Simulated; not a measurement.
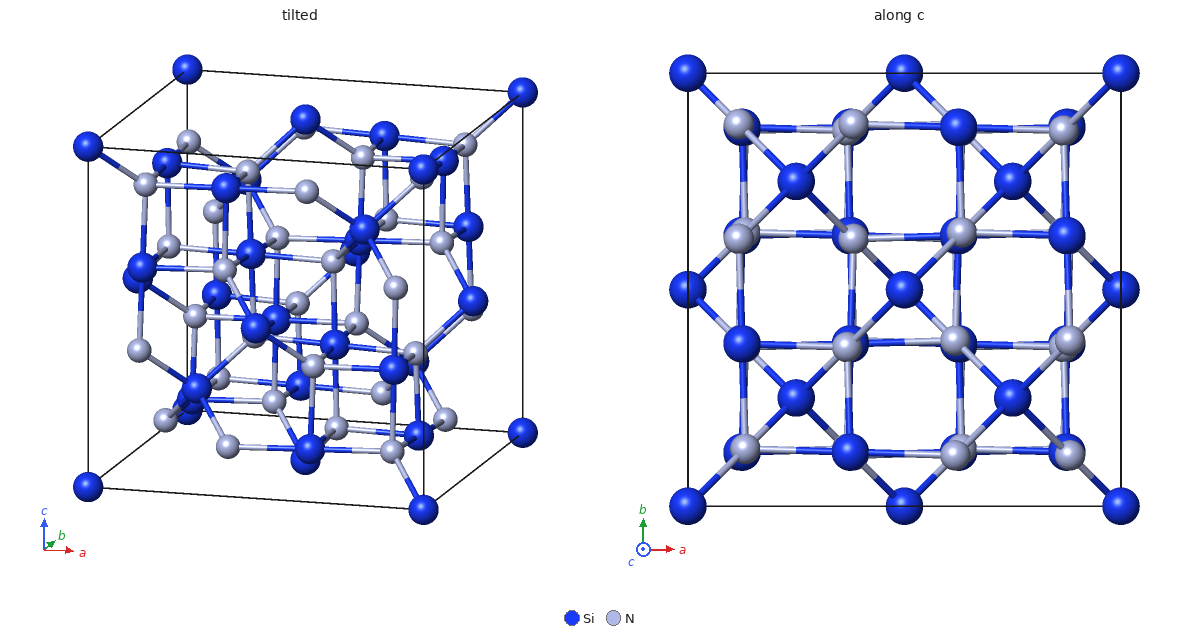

This ball-and-stick model is shown slightly off an axis and along the c axis. One conventional unit cell is outlined, and atoms on its boundary appear in each equivalent place.

Si3N4, space group Fd-3m (No. 227), a = 7.789 Å, b = 7.789 Å, c = 7.789 Å, α = 90.00°, β = 90.00°, γ = 90.00°. The model was built from a structure listed in the Materials Project. Earlier steps of the study, as a rule a relaxation of our own, may have changed the cell and positions, so they can lie some per cent off the listed ones. It was the input of a calculation with the program.

This one geometry was computed with an electronic-structure code (DFT, plane waves, PAW) at three levels of theory: PBE, PBEsol and r2SCAN.

Question: Which level gives the highest pressure at this volume, and what does that say about its equilibrium volume?

Answer: Highest: PBE (0.0 GPa), which points to the largest equilibrium volume. Lowest, with the smallest volume: r2SCAN (-7.1 GPa). Levels within 0.5 GPa of each other can't be told apart.

Question: How does the band gap change with the level of theory?

Answer: PBEsol: a gap of 3.22 eV, indirect; PBE: a gap of 3.34 eV, indirect; r2SCAN: a gap of 3.93 eV, indirect.

Question: Collect the results in a table.

Answer:
| level | cutoff (eV) | k-mesh of the run's cell | gap (eV) | pressure (GPa) |
| --- | --- | --- | --- | --- |
| PBE | 420 | 6×6×6 | 3.34 | 0.0 |
| PBEsol | 420 | 6×6×6 | 3.22 | -5.3 |
| r2SCAN | 500 | 6×6×6 | 3.93 | -7.1 |

Gaps are taken on the k-mesh, the band path or extra points of each run.

Wall times with 14 atoms in the input: PBE single point, 18 s; PBEsol single point, 18 s; r2SCAN single point, 27 s. They ran on 4 threads of Intel Xeon at 2.5 GHz (Skylake/Cascade Lake). Launch command: `dft run input.yaml --threads 4 --pin off --max-ram 10240MiB --backend cpu --events-out ev --progress --plain --runs-dir out`. The times give a sense of scale, and aren't a controlled comparison. The hosts were shared, so the times are rough. The program was a development build.
